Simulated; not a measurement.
Consider B₃₁HN₃₂ (cell with a defect).

B₃₁HN₃₂ (cell with a defect), 64 atoms, a = 8.68 Å, b = 9.37 Å, c = 9.37 Å, α = 64.72°, β = 62.39°, γ = 62.39°.

These are results of DFT PBE+D3(BJ), scalar-relativistic, plane waves, PAW, not measurements.

Predict the valence pseudo-density and electron localisation function between the atoms.

N–H (1.01 Å): ρ at the midpoint is about 3 e/Å³; the ELF climbs to about 1 towards the hydrogen, as it does in any bond to H; an ordinary covalent bond to hydrogen.
B–N (1.40 Å): the density is about 2 e/Å³ at the midpoint; the ELF peaks at about 0.90 between the atoms; a polar covalent bond.
B–N (1.44 Å): the density is about 1.8 e/Å³ at the midpoint; the ELF peaks at about 0.90 between the atoms: a polar covalent bond.
B–N (1.48 Å): the density is about 1.7 e/Å³ at the midpoint; the ELF peaks at about 0.90 between the atoms (a polar covalent bond).

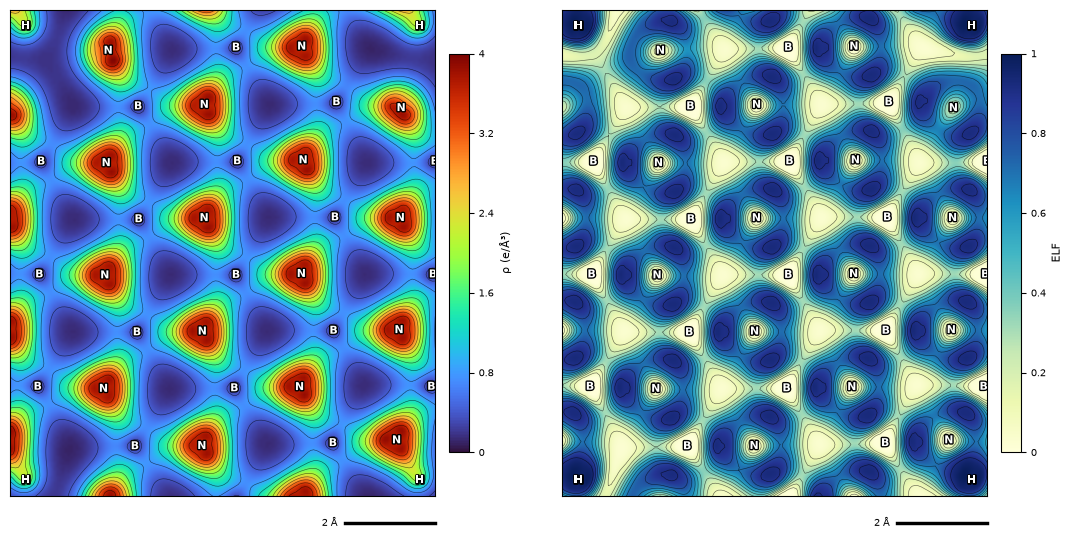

Computed valence pseudo-density and electron localisation function on the (011) plane of the calculation cell, in this order. 

Core electrons are frozen (PAW), and the valence fields are smoothed inside the atomic spheres.

Run time: a run of the PBE+D3(BJ) relaxation behind this (64 atoms in its input) took 9.4 min of wall time on 4 threads of Intel Xeon Platinum 8259CL (Skylake/Cascade Lake), with a peak memory of 2.9 GiB. The host was shared, and the program was a development build.
